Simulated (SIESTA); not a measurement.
**A series of single points on NbRu3**

System: NbRu3 (P-6m2, 4 atoms in the cell).
Method: Kohn-Sham DFT of a periodic cell, LDA, PseudoDojo 0.4 standard, converted to PSML, no spin polarisation (SIESTA 5.4.2).

The 7 runs differ only in the geometry, by an even scaling of the cell at fixed fractional positions. The structure derives from a Materials Project entry.

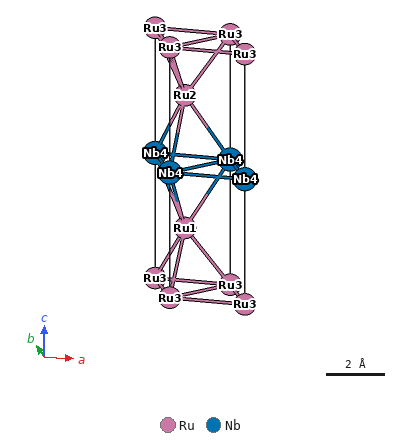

Figure 1. The structure of run 4 (ball-and-stick view of the cell of the calculation, seen slightly off an axis; atoms are numbered from 1 in the order of the input). An atom can appear more than once, as a periodic image.

### Input of run 4
```
SystemName                      NbRu3
SystemLabel                     NbRu3
NumberOfSpecies                 2
NumberOfAtoms                   4
%block ChemicalSpeciesLabel
  1  44 Ru
  2  41 Nb
%endblock ChemicalSpeciesLabel

LatticeConstant                 1.0 Ang
%block LatticeVectors
     2.7750604702     0.0000000000     0.0000000000
    -1.3875302351     2.4032728643     0.0000000000
     0.0000000000     0.0000000000     9.0132670000
%endblock LatticeVectors
AtomicCoordinatesFormat         Fractional
%block AtomicCoordinatesAndAtomicSpecies
     0.3333333333     0.6666666667     0.2350940000  1  Ru
     0.3333333333     0.6666666667     0.7649060000  1  Ru
     0.0000000000     0.0000000000     0.0000000000  1  Ru
     0.0000000000     0.0000000000     0.5000000000  2  Nb
%endblock AtomicCoordinatesAndAtomicSpecies

%block kgrid.MonkhorstPack
   11   0   0  0.0
    0  11   0  0.0
    0   0   3  0.0
%endblock kgrid.MonkhorstPack
XC.Functional                   LDA
XC.Authors                      PW92
PAO.BasisSize                   DZP
PAO.EnergyShift                 0.003 Ry
Mesh.Cutoff                     800 Ry
OccupationFunction              FD
ElectronicTemperature           0.05 eV
MaxSCFIterations                120
SCF.MustConverge                false
SCF.Mixer.Method                Pulay
SCF.Mixer.Weight                0.25
SCF.Mixer.History               8
SCF.DM.Tolerance                5.0e-05
SCF.H.Tolerance                 1.0e-03 eV
WriteForces                     true
Charge.Mulliken                 end
BandLinesScale                  ReciprocalLatticeVectors
%block BandLines
    1    0.000000   0.000000   0.000000  \Gamma
   13    0.500000   0.000000   0.000000  M
    7    0.333333   0.333333   0.000000  K
   15    0.000000   0.000000   0.000000  \Gamma
    3    0.000000   0.000000   0.500000  A
   13    0.500000   0.000000   0.500000  L
    7    0.333333   0.333333   0.500000  H
   15    0.000000   0.000000   0.500000  A
    1    0.500000   0.000000   0.500000  L
    3    0.500000   0.000000   0.000000  M
    1    0.333333   0.333333   0.000000  K
    3    0.333333   0.333333   0.500000  H
%endblock BandLines
%block PAO.Basis
  Ru 5
  n=4 0 2
    3.003 0.000
  n=5 0 2
    8.463 0.000
  n=4 1 2
    3.442 0.000
  n=5 1 1
    8.463
  n=4 2 2
    5.937 0.000
  Nb 5
  n=4 0 2
    3.366 0.000
  n=5 0 2
    9.041 0.000
  n=4 1 2
    3.905 0.000
  n=5 1 1
    9.041
  n=4 2 2
    7.312 0.000
%endblock PAO.Basis
```

Command:
```bash
siesta < NbRu3.fdf > NbRu3.out 2>&1
```

Run 3 has the same physical settings and fractional positions; its lattice vectors (Å) are:
```
   2.756435    0.000000    0.000000
  -1.378218    2.387143    0.000000
   0.000000    0.000000    8.952773
```

### Results, with one run withheld

| run | volume per atom (Å³) | free energy per atom, from the lowest run given (meV) | pressure (GPa) |
| --- | --- | --- | --- |
| 1 | 14.126 | 0.00 | 3.11 |
| 2 | 14.427 | 0.40 | −3.32 |
| 3 | 14.727 | ? | ? |
| 4 | 15.028 | 33.83 | −14.04 |
| 5 | 15.328 | 64.44 | −18.44 |
| 6 | 15.629 | 102.91 | −22.45 |
| 7 | 15.930 | 148.32 | −25.92 |

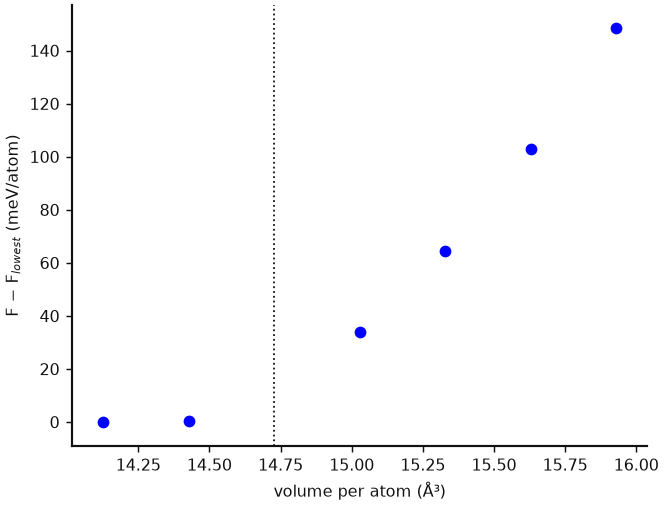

Figure 2. Free energy per atom of the runs given; the dotted line marks run 3.

Fit the runs given and predict run 3.

A cubic polynomial in V^(−2/3) (the Birch–Murnaghan form), fitted to the 6 runs given, misses them by at most 0.03 meV per atom. With x = V^(−2/3) − 0.16401 Å⁻², it reads F = 36.311 − 12449 x + 1.0131e+06 x² + 2.7245e+06 x³ (meV per atom). At run 3 it gives 12.08 meV per atom, and the run itself gives 12.10. The slope of the fit gives a pressure −dF/dV of −9.03 GPa there, and the run prints −9.08 GPa. The two needn't agree exactly: the fit is approximate, and the printed stress carries an error of its own. The fit has its minimum at 14.266 Å³ per atom, where V d²F/dV² gives 306 GPa. Cell shape and fractional positions are held, so this is the stiffness under even scaling; the relaxed bulk modulus wasn't computed.

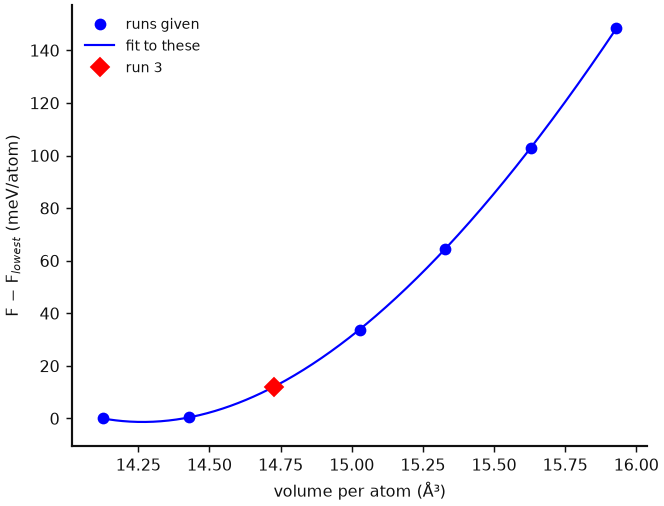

Figure 3. The fit and the withheld run.

### Some lines of the output (run 3)
```
[...]
outcell: Cell volume (Ang**3)        :     58.9093
stepf: Fermi-Dirac step function
siesta: Etot    =     -9933.786639
siesta: FreeEng =     -9933.815473
        iscf     Eharris(eV)        E_KS(eV)     FreeEng(eV)     dDmax    Ef(eV) dHmax(eV)
siesta: E_KS(eV) =            -9950.6862
siesta: E_KS - E_eggbox =     -9950.6862
siesta: Etot    =     -9950.686189
siesta: FreeEng =     -9950.714867
siesta:         Fermi =      -5.511986
siesta: Cell volume =         58.909298 Ang**3
    Orbital volume contribution        =           5.913785 eV
```

Notes: Points of doubt noted for this run: mulliken charges of long orbitals. With a small basis of atomic orbitals these values can differ much from converged plane-wave results.

Wall time of the runs with 4 atoms in the input: LDA band structure, 2.7 min; LDA single point (6 runs), 2.6 to 3.4 min each. They ran on one thread of Intel Xeon 6975P-C (Granite Rapids). This isn't a like-for-like benchmark. The hosts were shared with other jobs.
